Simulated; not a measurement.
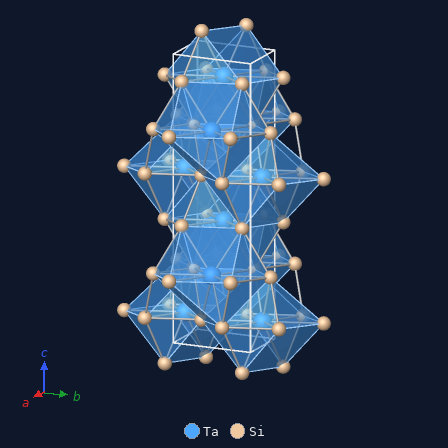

System: TaSi₂, space group P6_222 (No. 180). The picture shows the cell.

Starting cell:
```yaml
crystal:
  lattice:
    - [-4.80571, 0.00000, 0.00000]
    - [-2.40285, -4.16186, 0.00000]
    - [0.00000, 0.00000, 13.19469]
  atoms:
    - { symbol: Ta, position: [0.50000, 0.00000, 0.08335] }
    - { symbol: Ta, position: [0.50000, 0.00000, 0.58335] }
    - { symbol: Ta, position: [0.00000, 0.50000, 0.25002] }
    - { symbol: Ta, position: [0.00000, 0.50000, 0.75002] }
    - { symbol: Ta, position: [0.50000, 0.50000, 0.91668] }
    - { symbol: Ta, position: [0.50000, 0.50000, 0.41668] }
    - { symbol: Si, position: [0.15892, 0.68216, 0.08335] }
    - { symbol: Si, position: [0.15892, 0.68216, 0.58335] }
    - { symbol: Si, position: [0.31784, 0.84108, 0.25002] }
    - { symbol: Si, position: [0.31784, 0.84108, 0.75002] }
    - { symbol: Si, position: [0.15892, 0.15892, 0.91668] }
    - { symbol: Si, position: [0.15892, 0.15892, 0.41668] }
    - { symbol: Si, position: [0.84108, 0.31784, 0.08335] }
    - { symbol: Si, position: [0.84108, 0.31784, 0.58335] }
    - { symbol: Si, position: [0.68216, 0.15892, 0.25002] }
    - { symbol: Si, position: [0.68216, 0.15892, 0.75002] }
    - { symbol: Si, position: [0.84108, 0.84108, 0.91668] }
    - { symbol: Si, position: [0.84108, 0.84108, 0.41668] }
```

How it was computed, with an electronic-structure code: rigid opening of a crystal across a plane by lengthening cell vector c along the normal, one cut a cell, unrelaxed, by plane-wave density functional theory with PAW datasets, free energies less that of the undisturbed cell; scalar-relativistic. Level: PBE, no spin polarisation.

- wave cutoff: 420 eV
- k mesh: 9×9×3
- occupations: Gaussian
- smearing width: 0.15 eV
- k shift: (0, 0, 0) (mesh steps)
- start: relaxed
- height of the cut: 0 (fraction of cell vector c)

Predict the separation energy against opening. The opening takes the values −0.30, −0.15, 0.00, 0.25, 0.50, 0.75, 1.00, 1.50, 2.00, 3.00, 4.50, 6.00 Å.

The energy levels off at about 4890 mJ/m², the work of separating the two rigid halves, or 2450 mJ/m² for each new face on average. The energy rises on both sides of the starting structure, which is therefore the lowest of these points. The separation energy is 1095.7 mJ/m² at opening −0.30 Å and 4890.1 mJ/m² at 6.00 Å; the lowest computed point is at opening 0.00 Å (0.0 mJ/m²), and no other minimum shows. The greatest sampled traction is 36.5 GPa.

```tsv
opening (Å)	separation energy (mJ/m²)
-0.30	1095.7
-0.15	231.6
0.00	0.0
0.25	405.0
0.50	1240.5
0.75	2150.7
1.00	2971.7
1.50	4095.9
2.00	4593.5
3.00	4843.4
4.50	4885.6
6.00	4890.1
```

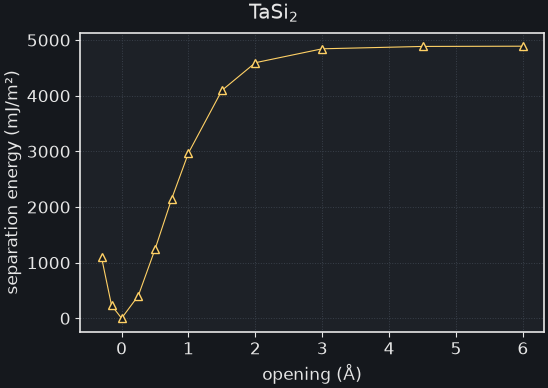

Cost: 12 of the runs behind this (PBE single point; inputs of 18 atoms) needed 19 to 96 s of wall time each (median 44 s), on 2 threads of AMD EPYC 7R32 (Zen 2). Launch command: `dft run input.yaml --threads 2 --pin off --max-ram 5120MiB --backend cpu --events-out ev --progress --plain --runs-dir out`. The hosts were shared, and the program was a development build.
